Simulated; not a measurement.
System: GaN.

Input file:

```
crystal:
  lattice:
    - [0.0, 2.135235, 2.135235]
    - [2.135235, 0.0, 2.135235]
    - [2.135235, 2.135235, 0.0]
  atoms:
    - { symbol: Ga, position: [0.0, 0.0, 0.0] }
    - { symbol: "N", position: [0.5, 0.5, 0.5] }
basis:
  ecutwfc: 500
kpoints:
  mp_grid: { grid: [12, 12, 12] }
hamiltonian:
  xc: r2scan
scf:
  occupations: { method: gaussian, width: 0.05 }
output:
  forces: true
  stress: true
  eigenvalues: true
  write_density: true
  write_potential: true
  elf: true
  volumetric_format: npy
```

Command:

```sh
dft run input.yaml --threads 1 --pin off --max-ram 2560MiB --backend cpu --events-out ev --progress --plain --runs-dir out
```

Below, planes, directions and counts refer to the conventional cell (a = 4.27 Å, b = 4.27 Å, c = 4.27 Å, α = 90.00°, β = 90.00°, γ = 90.00°).

Space group Fm-3m; a cell that goes back to a database of computed crystals (as listed there, or changed since), not necessarily the ambient phase; computed pressure about −8 GPa in this cell.

Method: DFT r2SCAN, scalar-relativistic, plane waves, PAW.

> What can the converged valence pseudo-density and electron localisation function tell about the bonding?

Ga–N (2.14 Å): ρ is about 0.5 e/Å³ halfway; the ELF peaks at about 0.85 in the valence shell of N, 0.7 Å from its nucleus, and is about 0.40 at the midpoint.

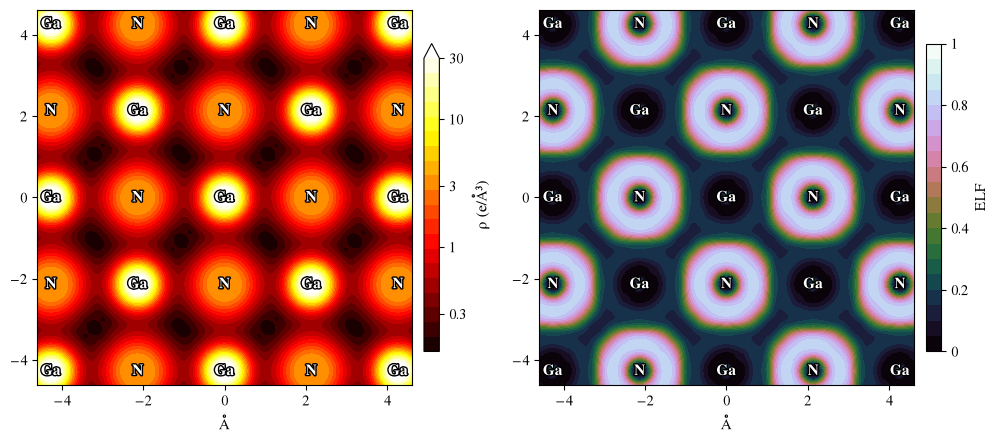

Computed valence pseudo-density and electron localisation function on the (001) plane of the conventional cell, in this order. 

Core electrons are frozen (PAW), and the valence fields are smoothed inside the atomic spheres.

Run time: the r2SCAN single point behind this (2 atoms in its input) needed 3.6 s (wall time) on one thread of Intel Xeon at 2.7 GHz, with a peak memory of 0.39 GiB. The host was shared with other jobs. The program was a development build.
